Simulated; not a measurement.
**Two runs on HfSeS**

System: HfSeS (P3m1, 3 atoms in the cell).
Method of run 1: Kohn-Sham DFT of a periodic cell, LDA, all-electron LAPW, scalar-relativistic, no spin polarisation.

The structure derives from a Materials Project entry. Text and figures count atoms from 1; the logs count them from 0 in places.

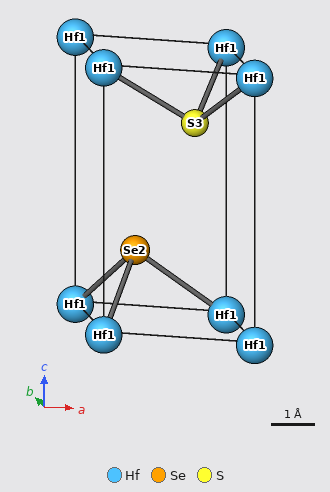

Fig. 1: The structure as given in the input (ball-and-stick view of the cell of the calculation, seen slightly off an axis; atoms are numbered from 1 in the order of the input). An atom can appear more than once, as a periodic image. Near neighbours in the periodic cell (some may lie outside the picture): Hf has 3 S at 2.59 Å and 3 Se at 2.72 Å; Se has 3 Hf at 2.72 Å; S has 3 Hf at 2.59 Å.

### Input, run 1
```yaml
crystal:
  lattice:
    - [3.7746482336, 0.0, 0.0]
    - [-1.8873241169, 3.2689412607, 0.0]
    - [0.0, 0.0, 6.4063918173]
  atoms:
    - { symbol: Hf, position: [0.0, 0.0, 0.98812109] }
    - { symbol: Se, position: [0.3333333333, 0.6666666667, 0.24248426] }
    - { symbol: S, position: [0.6666666667, 0.3333333333, 0.76939465] }
kpoints:
  mp_grid: { grid: [8, 8, 5] }
scf:
  occupations: { method: fermi_dirac, width: 0.05 }
hamiltonian:
  xc: lda
  pseudopotentials: { kind: all_electron, lapw: { basis_error: 0.002 } }
output:
  forces: true
  stress: true
  eigenvalues: true
```

Command:
```bash
dft run input.yaml --threads 2 --pin off --max-ram 6144MiB --backend cpu --events-out ev --progress --plain --runs-dir out
```

Hardware: 2 threads of Arm Neoverse V1, 112 GiB of memory available, shared host.

### Output, shortened to warnings, some set-up lines, iterations and results (run 1)
```
Basis set: ecut = 242.251113752824 eV, 701 PW (Γ), exchange–correlation at level 2
Symmetry: 6 space group operations
k-points: 40 of 320 (time reversal used)
Initial density: superposition of atomic densities (chi_scale 0.1, normalization cell, long waves kept (reshape's long-wave potential 0.23 eV rms))
[...]
SCF iter   1: F=—  HF=-486881.069544 eV  |F-HF|=—  |Δ(HF+E_count)|=         —  Δρ=4.08e-2  dr2=2.21e0  ethr=2.98e-3  ⟨swp⟩=2.0  Hψ=11370  notcnv=0
SCF iter   2: F=—  HF=-486880.319376 eV  |F-HF|=—  |Δ(HF+E_count)|=   7.50e-1  Δρ=1.55e-2  dr2=3.02e-1  ethr=2.98e-3  ⟨swp⟩=2.2  Hψ=5650  notcnv=0
SCF iter   3: F=—  HF=-486880.258897 eV  |F-HF|=—  |Δ(HF+E_count)|=   6.05e-2  Δρ=1.07e-2  dr2=1.33e-1  ethr=4.08e-4  ⟨swp⟩=2.0  Hψ=5641  notcnv=0
SCF iter   4: F=—  HF=-486880.233097 eV  |F-HF|=—  |Δ(HF+E_count)|=         —  Δρ=3.40e-3  dr2=1.45e-2  ethr=1.80e-4  ⟨swp⟩=2.0  Hψ=5635  notcnv=0
SCF iter   5: F=—  HF=-486880.222891 eV  |F-HF|=—  |Δ(HF+E_count)|=   1.02e-2  Δρ=1.05e-3  dr2=1.21e-3  ethr=1.63e-6  ⟨swp⟩=2.0  Hψ=8971  notcnv=0
SCF iter   6: F=—  HF=-486880.223007 eV  |F-HF|=—  |Δ(HF+E_count)|=   1.16e-4  Δρ=3.77e-4  dr2=1.87e-4  ethr=1.63e-6  ⟨swp⟩=2.0  Hψ=5324  notcnv=0
SCF iter   7: F=—  HF=-486880.223005 eV  |F-HF|=—  |Δ(HF+E_count)|=   2.86e-6  Δρ=1.74e-4  dr2=3.16e-5  ethr=2.53e-7  ⟨swp⟩=2.0  Hψ=5324  notcnv=0
SCF iter   8: F=—  HF=-486880.223010 eV  |F-HF|=—  |Δ(HF+E_count)|=   5.52e-6  Δρ=7.17e-5  dr2=6.78e-6  ethr=4.27e-8  ⟨swp⟩=2.0  Hψ=5325  notcnv=0
SCF iter   9: F=—  HF=-486880.223013 eV  |F-HF|=—  |Δ(HF+E_count)|=   3.34e-6  Δρ=2.18e-5  dr2=7.75e-7  ethr=9.16e-9  ⟨swp⟩=2.6  Hψ=5352  notcnv=0
SCF iter  10: F=-486880.223014 eV  HF=-486880.223014 eV  |F-HF|=2.56e-8  |Δ(HF+E_count)|=   4.62e-7  Δρ=6.41e-6  dr2=5.81e-8  ethr=1.05e-9  ⟨swp⟩=3.0  Hψ=5474  notcnv=0
SCF 1 converged in 10 iterations: F = -486880.223014 eV  dr2 = 5.81e-8
SCF converged after 10 iterations
Free energy (F): -486880.223014 eV
Harris-Foulkes:  -486880.223014 eV  (|F-HF|=2.56e-8)
Internal energy: -486880.222989 eV  (E = F + TS)
E sigma→0 (E₀):  -486880.223002 eV
Entropy (-TS):   -0.000024 eV (-0.008 meV/atom)
Fermi energy:    8.953385 eV
--- Per-component energies (eV) ---
  E_band       = -5004.165609
  E_kinetic    = 534529.638470
  E_xc         = -11140.198788
  E_electrostatic = -1010269.662671  (all electrons and nuclei)
  E_smearing   = -0.000024  (= −TS)
  E_closure    = 0.000000  (closes the sum)
  E_atoms      = -486859.128927  (free atoms, spherical and without spin; not in F)
  Σ components = -486880.223014   (vs F -486880.223014, Δ=0.00e0)
  Basis errors (estimates in eV, not in F): energy 7.1e-4 per atom: plane waves 5.7e-4 (3.4e-4 summed), levels above the bands 3.9e-72, relativity 6.8e-9, radial functions 1.3e-4, core shells 2.0e-6; eigenvalues (radial functions only) 2.7e-6; not estimated: angular momenta, meshes, grids; target …
--- Forces (eV/Å), atoms counted from 1 ---
  atom   1  Hf     0.00000000    -0.00000000    -0.04701761
  atom   2  Se     0.00000000    -0.00000000    -0.77654743
  atom   3  S     -0.00000000     0.00000000     0.82353532
  max |Σ_I F_I| component: 2.97e-5 eV/Å
--- Stress (GPa, compression-positive) ---
       -8.411418      -0.000000       0.000000
       -0.000000      -8.411418      -0.000000
        0.000000      -0.000000      -6.284209
  P = ⅓ Tr σ = -7.7023 GPa (-77.023 kbar)
```

For run 2 the input was changed thus:
```diff
-  xc: lda
+  xc: pbesol
```

Predict how the results change.

The total energies belong to different methods, so their difference says nothing on which is more stable or more accurate. The gap on the mesh goes from 0.75 to 0.81 eV. The pressure goes from −7.70 to −5.63 GPa. The largest force goes from 0.824 to 0.632 eV/Å. The functional changes from LDA to PBEsol. Along LDA, PBEsol, PBE and RPBE the binding weakens and the preferred volume grows, so the same cell is under more pressure with the later ones. The SCF takes 11 iterations against 10.

### Output, shortened to warnings, some set-up lines, iterations and results (run 2)
```
Basis set: ecut = 242.13532718418907 eV, 701 PW (Γ), exchange–correlation at level 2
Symmetry: 6 space group operations
k-points: 40 of 320 (time reversal used)
Initial density: superposition of atomic densities (chi_scale 0.1, normalization cell, long waves kept (reshape's long-wave potential 0.23 eV rms))
[...]
SCF iter   1: F=—  HF=-487058.275099 eV  |F-HF|=—  |Δ(HF+E_count)|=         —  Δρ=3.99e-2  dr2=2.09e0  ethr=2.82e-3  ⟨swp⟩=2.0  Hψ=11381  notcnv=0
SCF iter   2: F=—  HF=-487057.572470 eV  |F-HF|=—  |Δ(HF+E_count)|=   7.03e-1  Δρ=1.57e-2  dr2=3.09e-1  ethr=2.82e-3  ⟨swp⟩=2.2  Hψ=5650  notcnv=0
SCF iter   3: F=—  HF=-487057.524041 eV  |F-HF|=—  |Δ(HF+E_count)|=   4.84e-2  Δρ=1.05e-2  dr2=1.30e-1  ethr=4.17e-4  ⟨swp⟩=2.0  Hψ=5641  notcnv=0  defer=1
SCF iter   4: F=—  HF=-487057.505597 eV  |F-HF|=—  |Δ(HF+E_count)|=         —  Δρ=3.53e-3  dr2=1.56e-2  ethr=1.76e-4  ⟨swp⟩=2.0  Hψ=5628  notcnv=0
SCF iter   5: F=—  HF=-487057.497928 eV  |F-HF|=—  |Δ(HF+E_count)|=   7.67e-3  Δρ=1.14e-3  dr2=1.51e-3  ethr=2.04e-6  ⟨swp⟩=2.0  Hψ=8972  notcnv=0
SCF iter   6: F=—  HF=-487057.498757 eV  |F-HF|=—  |Δ(HF+E_count)|=   8.29e-4  Δρ=4.04e-4  dr2=2.10e-4  ethr=2.04e-6  ⟨swp⟩=2.3  Hψ=5336  notcnv=0
SCF iter   7: F=—  HF=-487057.498883 eV  |F-HF|=—  |Δ(HF+E_count)|=   1.25e-4  Δρ=2.00e-4  dr2=4.68e-5  ethr=2.83e-7  ⟨swp⟩=3.0  Hψ=5388  notcnv=0
SCF iter   8: F=—  HF=-487057.498943 eV  |F-HF|=—  |Δ(HF+E_count)|=   6.03e-5  Δρ=8.23e-5  dr2=1.08e-5  ethr=6.33e-8  ⟨swp⟩=3.0  Hψ=5518  notcnv=0
SCF iter   9: F=—  HF=-487057.498963 eV  |F-HF|=—  |Δ(HF+E_count)|=   2.02e-5  Δρ=2.75e-5  dr2=1.43e-6  ethr=1.46e-8  ⟨swp⟩=3.0  Hψ=5567  notcnv=0
SCF iter  10: F=—  HF=-487057.498966 eV  |F-HF|=—  |Δ(HF+E_count)|=   2.97e-6  Δρ=9.16e-6  dr2=1.09e-7  ethr=1.93e-9  ⟨swp⟩=3.0  Hψ=5621  notcnv=0
SCF iter  11: F=-487057.498966 eV  HF=-487057.498966 eV  |F-HF|=1.16e-8  |Δ(HF+E_count)|=   1.97e-7  Δρ=4.61e-6  dr2=3.88e-8  ethr=1.48e-10  ⟨swp⟩=3.0  Hψ=5595  notcnv=0
SCF 1 converged in 11 iterations: F = -487057.498966 eV  dr2 = 3.88e-8
SCF converged after 11 iterations
Free energy (F): -487057.498966 eV
Harris-Foulkes:  -487057.498966 eV  (|F-HF|=1.16e-8)
Internal energy: -487057.498952 eV  (E = F + TS)
E sigma→0 (E₀):  -487057.498959 eV
Entropy (-TS):   -0.000014 eV (-0.005 meV/atom)
Fermi energy:    9.147766 eV
--- Per-component energies (eV) ---
  E_band       = -4994.420007
  E_kinetic    = 534828.871156
  E_xc         = -11319.747758
  E_electrostatic = -1010566.622350  (all electrons and nuclei)
  E_smearing   = -0.000014  (= −TS)
  E_closure    = 0.000000  (closes the sum)
  E_atoms      = -487037.168257  (free atoms, spherical and without spin; not in F)
  Σ components = -487057.498966   (vs F -487057.498966, Δ=0.00e0)
  Basis errors (estimates in eV, not in F): energy 7.9e-4 per atom: plane waves 6.1e-4 (3.6e-4 summed), levels above the bands 1.4e-72, relativity 7.4e-8, radial functions 1.8e-4, core shells 1.9e-6; eigenvalues (radial functions only) 2.7e-6; not estimated: angular momenta, meshes, grids; target …
--- Forces (eV/Å), atoms counted from 1 ---
  atom   1  Hf     0.00000000    -0.00000000    -0.04562997
  atom   2  Se     0.00000000    -0.00000000    -0.58588917
  atom   3  S     -0.00000000     0.00000000     0.63152717
  max |Σ_I F_I| component: 8.02e-6 eV/Å
--- Stress (GPa, compression-positive) ---
       -6.360450      -0.000000       0.000000
        0.000000      -6.360450      -0.000000
        0.000000      -0.000000      -4.177306
  P = ⅓ Tr σ = -5.6327 GPa (-56.327 kbar)
```

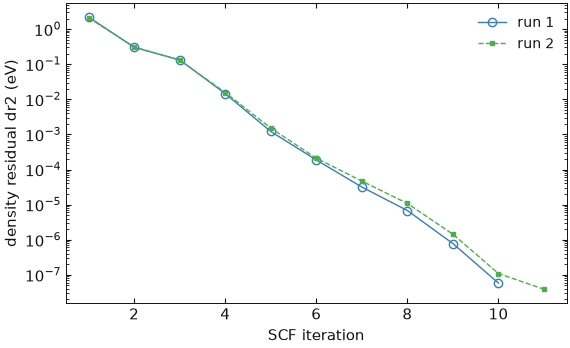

Fig. 2: Convergence of the two runs: density residual dr2 against the SCF iteration. Run 1 takes 10 iterations in all, and run 2 takes 11.

### The two runs side by side

| quantity | run 1 | run 2 |
| --- | --- | --- |
| outcome | converged | converged |
| free energy per atom (eV) | −162293.4077 | −162352.4997 |
| gap on the mesh (eV) | 0.75 | 0.81 |
| pressure (GPa) | −7.70 | −5.63 |
| largest force (eV/Å) | 0.824 | 0.632 |
| SCF iterations | 10 | 11 |
| irreducible k-points | 40 | 40 |
| plane waves at Γ | 701 | 701 |
| wall time (shared host) | 34 s | 37 s |

For both runs: Spin–orbit coupling is left out, which matters for Hf. For run 1: The cell is under a tension of 7.7 GPa at this level, so it is not at its volume of zero pressure. For run 2: The cell is under a tension of 5.6 GPa at this level, so it is not at its volume of zero pressure.
